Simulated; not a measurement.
```
Al H O
1.0
    -4.76050   -2.74848    4.33187
     4.76050   -2.74848    4.33187
     0.00000    5.49695    4.33187
Al H O
16 1 23
Direct
  0.35052 0.35173 0.35246
  0.85365 0.85350 0.35027
  0.85772 0.36135 0.84798
  0.35215 0.84547 0.85385
  0.14650 0.14635 0.14973
  0.64827 0.64948 0.14754
  0.63865 0.14228 0.65202
  0.15453 0.64785 0.64615
  0.65780 0.65219 0.64750
  0.14522 0.14447 0.64707
  0.14881 0.64708 0.14816
  0.64691 0.15026 0.14586
  0.85553 0.85478 0.85293
  0.34781 0.34220 0.85250
  0.35292 0.85119 0.35184
  0.84974 0.35309 0.35414
  0.59223 0.40777 0.75000
  0.09719 0.90281 0.75000
  0.09453 0.40318 0.24962
  0.59682 0.90547 0.25038
  0.75286 0.59926 0.39952
  0.24697 0.09523 0.40299
  0.25617 0.59344 0.90422
  0.74712 0.10288 0.90045
  0.40656 0.74383 0.59578
  0.89712 0.25288 0.59955
  0.90477 0.75303 0.09701
  0.40074 0.24714 0.10048
  0.40381 0.59619 0.25000
  0.90075 0.09925 0.25000
  0.91643 0.60407 0.75378
  0.39593 0.08357 0.74622
  0.24704 0.40018 0.59576
  0.75162 0.90409 0.59588
  0.74588 0.40485 0.09227
  0.24972 0.90186 0.09710
  0.59515 0.25412 0.40773
  0.09814 0.75028 0.40290
  0.09591 0.24838 0.90412
  0.59982 0.75296 0.90424
```

Computed pressure about 9 GPa in this cell; spin-polarised.

The calculation used DFT, PBE, plane-wave PAW, default files, scalar-relativistic.

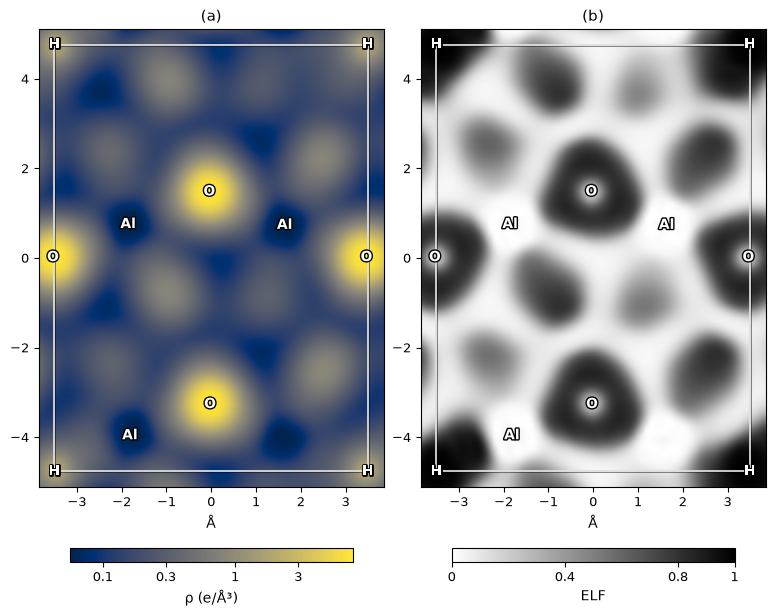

Al$_{16}$HO$_{23}$ (cell with a defect). (a) valence electron density; (b) electron localisation function on the (101) plane of the calculation cell.

The density is the valence pseudo-density of a PAW calculation; it isn't the true density close to the nuclei.

What does the map show?

Answer. Atoms in the plane: Al, H and O.
Atoms just off the plane (Al, 0.3 Å away and O, 0.8 Å away) can leave unmarked features too.
Al–H (1.88 Å): ρ at the midpoint is about 0.34 e/Å³; the ELF climbs to about 1 towards the hydrogen.
Al–O (1.86 Å): ρ at the midpoint is about 0.64 e/Å³; the ELF peaks at about 0.85 in the valence shell of O, 0.7 Å from its nucleus, and is about 0.80 at the midpoint.
Al–O (1.93 Å): ρ is about 0.56 e/Å³ halfway; the ELF peaks at about 0.85 in the valence shell of O, 0.7 Å from its nucleus, and is about 0.80 at the midpoint.
Al–O (1.98 Å): the density is about 0.51 e/Å³ at the midpoint; the ELF peaks at about 0.85 in the valence shell of O, 0.7 Å from its nucleus, and is about 0.75 at the midpoint.
Between the atoms the lowest density in this plane is 0.06 e/Å³.

The run behind this (40 atoms in its input) took 13 min on one thread of Arm Neoverse V2, with a peak memory of 1.4 GiB. The command was `dft run input.yaml --threads 1 --pin off --max-ram 3072MiB --backend cpu --events-out ev --progress --plain --runs-dir out`. The host was shared with other jobs. The program was a development build.
